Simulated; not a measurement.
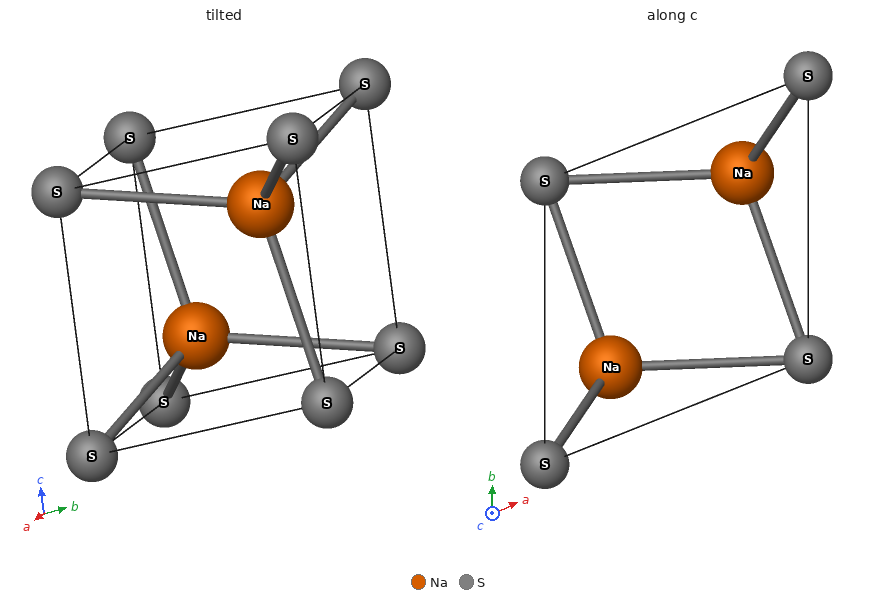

The crystal in a ball-and-stick representation, seen slightly off an axis and along the c axis. The simulation cell is outlined; an atom on or near a face, edge or corner is repeated at each equivalent position.

Here is the input:
```yaml
crystal:
  lattice:
    - [0.0, 3.00196, 3.13248]
    - [3.00196, 0.0, 3.13248]
    - [3.00196, 3.00196, 0.0]
  atoms:
    - { symbol: Na, position: [0.25, 0.25, 0.25] }
    - { symbol: Na, position: [0.75, 0.75, 0.75] }
    - { symbol: S, position: [0.0, 0.0, 0.0] }
basis:
  ecutwfc: 420
kpoints:
  mp_grid: { grid: [8, 8, 8] }
hamiltonian:
  xc: pbesol
scf:
  occupations: { method: gaussian, width: 0.05 }
output:
  forces: true
  stress: true
  eigenvalues: true
  write_density: true
  write_potential: true
  elf: true
  volumetric_format: npy
```
Run as:
```sh
dft run input.yaml --threads 1 --pin off --max-ram 2560MiB --backend cpu --events-out ev --progress --plain --runs-dir out
```

All computed values are from the program, DFT PBEsol, scalar-relativistic, plane waves, PAW. Settings: 420 eV cutoff, an 8×8×8 k-point grid, Gaussian smearing of 0.05 eV, no spin polarisation.

Is it conducting or gapped at this level?

Answer. An insulator at this level, with a gap of 3.09 eV on the k-mesh (the true edges may lie between mesh points, so the gap can be somewhat smaller).

What is the computed pressure?

Answer. The computed pressure is 8.8 GPa (compressed: it would expand). The stress isn't hydrostatic: its largest component is 9.4 GPa in size.

The model was built from a structure as deposited in the Crystallography Open Database. The cell was then strained or its atoms displaced on purpose. An electronic-structure calculation with the program was run on it.

At this level of theory the run's own cell isn't at rest (compressed, at 9 GPa), so its distances can differ from those at equilibrium, the more so the softer the solid.

The PBEsol single point behind this (3 atoms in its input) needed 2.7 s of wall time on one thread of Arm Neoverse V2, with a peak memory of 0.32 GiB. The host was shared, so the time is rough. The program was a development build.
